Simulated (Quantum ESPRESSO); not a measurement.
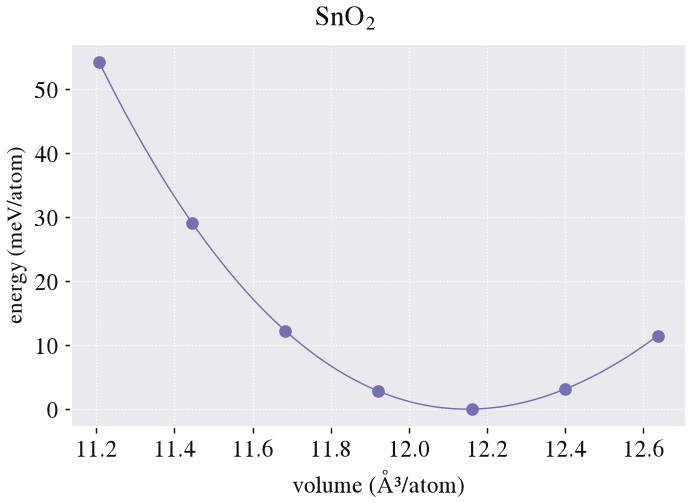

The picture above shows the energy against volume for SnO₂, space group P4_2/mnm (No. 136).

Structure:
```
CELL_PARAMETERS angstrom
4.73800 0.00000 0.00000
0.00000 4.73800 0.00000
0.00000 0.00000 3.18650
ATOMIC_POSITIONS crystal
Sn 0.50000 0.50000 0.50000
Sn 0.00000 0.00000 0.00000
O 0.80710 0.19290 0.50000
O 0.69290 0.69290 0.00000
O 0.19290 0.80710 0.50000
O 0.30710 0.30710 0.00000
```

Method: plane-wave DFT, no spin polarisation; energies at scaled volumes of the given cell, shape and fractions fixed, counted from the fit's minimum, third-order Birch-Murnaghan fit (Quantum ESPRESSO 7.5). Level: PBEsol with D4.

```tsv
setting	value
k mesh	5×5×7
occupations	Fermi–Dirac
smearing width	0.05 eV
potentials	PseudoDojo 0.4.1 SR PBEsol standard
wave cutoff	1143 eV
density cutoff	4572 eV
```

**How stiff is the solid, and where is its volume at rest?**

A third-order Birch–Murnaghan fit gives V0 = 12.15 Å³/atom, B0 = 204 GPa and B′ = 4.8.

Keep in mind: the atomic fractions, and in a volume scan the shape, are frozen while scaling, which makes layered, chain and framework solids too stiff.

The computed values:

```
volume (Å³/atom)  energy (meV/atom)
           11.21              54.34
           11.45              29.13
           11.68              12.25
           11.92               2.81
           12.16               0.01
           12.40               3.12
           12.64              11.51
```

Time and hardware: the PBEsol+D4 equation of state behind this (6 atoms in its input) took 5.1 min (wall time) on one thread of Intel Xeon 6975P-C (Granite Rapids). The host was shared, so the time is rough.
